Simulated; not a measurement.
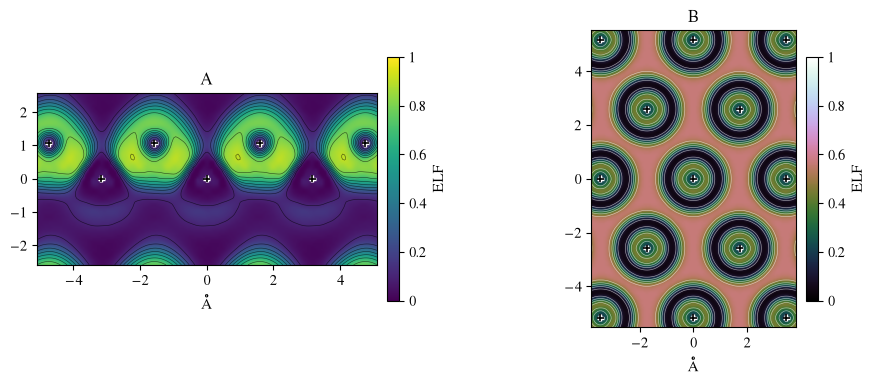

The ELF of 2 systems, each on a plane through atoms (crosses mark nuclei in the plane).

Level of theory: DFT PBE, scalar-relativistic, plane waves, PAW.

System 1: AlGaN$_{2}$, the (100) plane of the conventional cell. Space group P1; a structure from a database of computed crystals, not necessarily the ambient phase; not relaxed (largest force 1.2 eV/Å).

System 2: Mg, the (011) plane of the conventional cell. Space group I4/mmm; a structure from a database of computed crystals, not necessarily the ambient phase.

```cif
data_structure
_symmetry_space_group_name_H-M 'P 1'
_symmetry_Int_Tables_number 1
_cell_length_a 3.4550
_cell_length_b 3.4550
_cell_length_c 3.8496
_cell_angle_alpha 90.000
_cell_angle_beta 90.000
_cell_angle_gamma 90.000
_cell_volume 45.95
loop_
_atom_site_label
_atom_site_type_symbol
_atom_site_fract_x
_atom_site_fract_y
_atom_site_fract_z
_atom_site_occupancy
Mg1 Mg 0.00000 0.00000 0.00000 1
Mg2 Mg 0.50000 0.50000 0.50000 1
```

Which map belongs to which system?

Answer. Panel A is system 1, AlGaN$_{2}$: the plane holds Al and N. Al–N (1.90 Å): the ELF peaks at about 0.90 between the atoms, as expected for a polar covalent bond. Panel B is system 2, Mg: the plane holds Mg. Mg–Mg (3.11 Å): the ELF reaches about 0.55 near the midpoint.

Time and hardware: of two timed runs behind this (PBE single point), the shorter needed 18 s of wall time and the longer 42 s, on one thread of Arm Neoverse N1. Launch command: `dft run input.yaml --threads 1 --pin off --max-ram 2048MiB --backend cpu --events-out ev --progress --plain --runs-dir out`. The hosts were shared, and the program was a development build.
